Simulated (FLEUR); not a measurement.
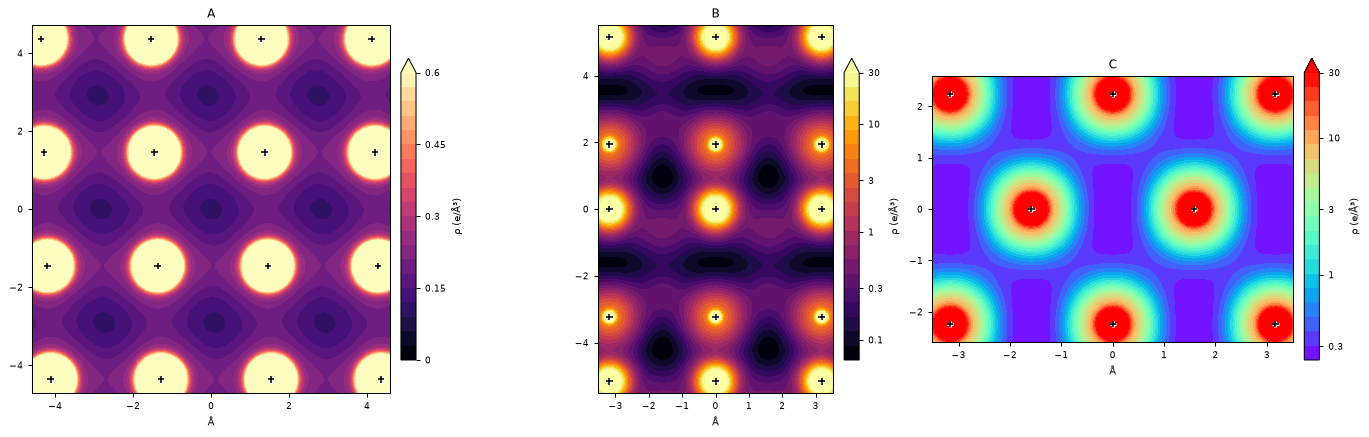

The total electron density of 3 systems, each on a plane through atoms (crosses mark nuclei in the plane).

Method: FLEUR MaX-R8.1 (later development tree), Kohn-Sham DFT of a periodic cell, PBEsol, all-electron.

System 1: Mo, the (11̄0) plane of the conventional cell. Space group Im-3m; a cell that goes back to a database of computed crystals (as listed there, or changed since), not necessarily the ambient phase.

```xyz
2
Lattice="3.1676 0.0000 0.0000 0.0000 3.1676 0.0000 0.0000 0.0000 3.1676" Properties=species:S:1:pos:R:3 pbc="T T T"
Mo    0.0000    0.0000    0.0000
Mo    1.5838    1.5838    1.5838
```

System 2: Al, the (101) plane of the conventional cell. Space group P-1; changed on purpose from its base cell (cell strained at random at fixed volume).

```
Al
1.0
     1.99536   -1.97750    0.05625
    -0.04789   -1.96914   -2.02685
     1.99269    0.05357   -2.03253
Al
1
Direct
  0.50000 0.50000 0.00000
```

System 3: GaN, the (010) plane of the conventional cell. Space group P6₃mc.

```
Ga N
1.0
     3.18000    0.00000    0.00000
    -1.59000    2.75396    0.00000
     0.00000    0.00000    5.16600
Ga N
2 2
Cartesian
  1.5900 0.9180 2.5830
  0.0000 1.8360 0.0000
  1.5900 0.9180 4.5203
  0.0000 1.8360 1.9373
```

Which map belongs to which system?

Answer. Panel A is system 2, Al: the plane holds Al. Al–Al (2.83 Å): ρ is about 0.21 e/Å³ halfway. Panel B is system 3, GaN: the plane holds Ga and N. Ga–N (1.94 Å): ρ at the midpoint is about 0.77 e/Å³. Panel C is system 1, Mo: the plane holds Mo. Mo–Mo (2.74 Å): the density is about 0.37 e/Å³ at the midpoint.

Time and hardware: 3 timed runs behind this (PBEsol single point) needed 26 s to 4.9 min of wall time each, on 1 to 4 threads or MPI ranks of various Arm Neoverse and Intel Xeon processors. Launch command of the longest: `inpgen -f crystal.txt -profile fastHighL; fleur_MPI`. The hosts were shared with other jobs, which can slow a run.
